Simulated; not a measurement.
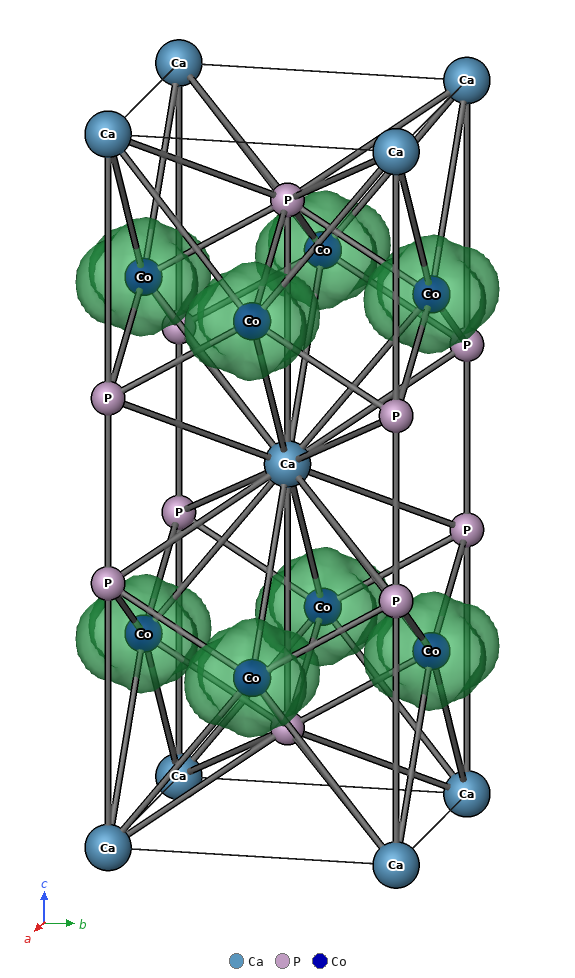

The picture shows: CaCo₂P₂. Isosurface of the magnetisation density (up minus down) at +0.04 e/Å³ (green), seen slightly off an axis. Sticks mark near contacts.

Space group I4/mmm; spin-polarised.

The calculation used DFT PBEsol, scalar-relativistic, plane waves, PAW.

Core electrons are frozen (PAW), and the valence fields are smoothed inside the atomic spheres.

```
Ca P Co
1.0
     3.79570    0.00000    0.00000
     0.00000    3.79570    0.00000
     0.00000    0.00000    9.42399
Ca P Co
2 4 4
Direct
  0.00000 0.00000 0.00000
  0.50000 0.50000 0.50000
  0.00000 0.00000 0.37017
  0.50000 0.50000 0.87017
  0.00000 0.00000 0.62983
  0.50000 0.50000 0.12983
  0.50000 0.00000 0.25000
  0.00000 0.50000 0.75000
  0.00000 0.50000 0.25000
  0.50000 0.00000 0.75000
```

**Describe the spin distribution.**

The largest spin moments sit on Co: +0.5 μB (×4) in one cell of 10 atoms: parallel moments (a ferromagnetic arrangement) in this solution. The cell of the calculation (5 atoms) carries 1.0 μB of net spin moment.

Time and hardware: the PBEsol cell relaxation behind this (5 atoms in its input) needed 6.4 min (wall time) on one thread of Arm Neoverse V2, with a peak memory of 1 GiB. The host was shared, so the time is rough. The program was a development build.
